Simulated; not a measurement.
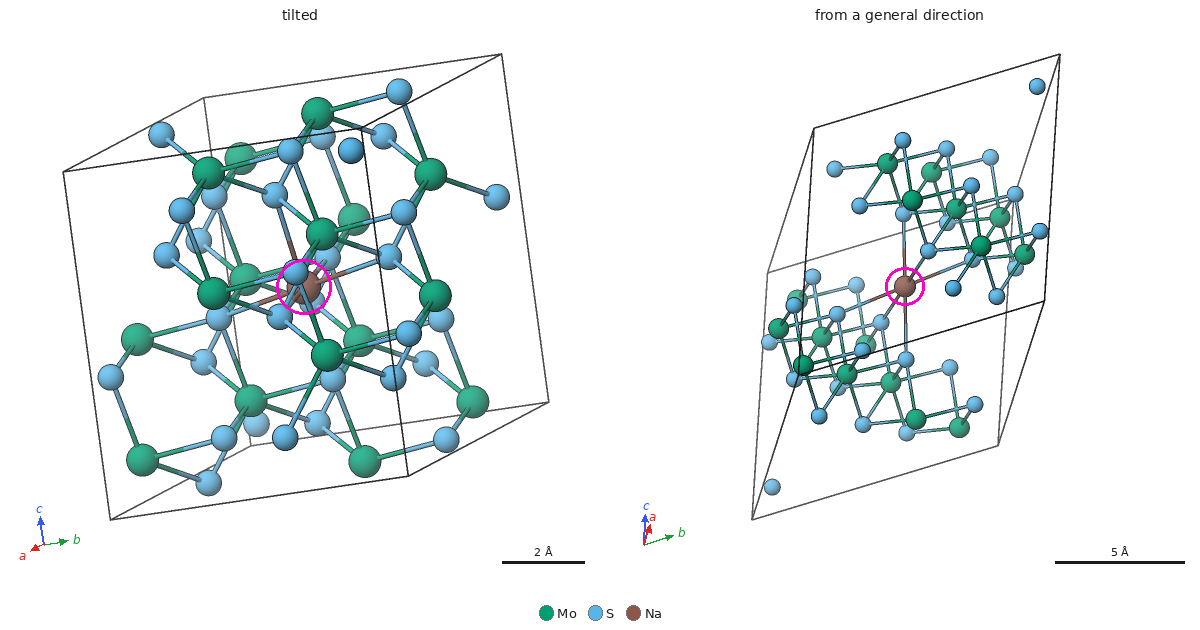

Crystal structure, ball-and-stick style, seen slightly off an axis and from a general direction. Thin lines show the supercell, with boundary atoms drawn in all their periodic places. The host is MoS2, in a cell of 39 sites, and the cell carries a charge of +1. A ring marks the defect's site.

**How does this supercell depart from the perfect host?**

An interstitial sodium atom. It is bonded to six S at about 2.8 Å. Not all metal-metal contacts are counted.

The atoms were relaxed in the host's cell with DFT PBE, scalar-relativistic, plane waves, PAW.

Run time: the PBE relaxation behind this took 79 s of wall time on 4 threads of Intel Xeon Platinum 8488C (Sapphire Rapids). Shared machine; development build.
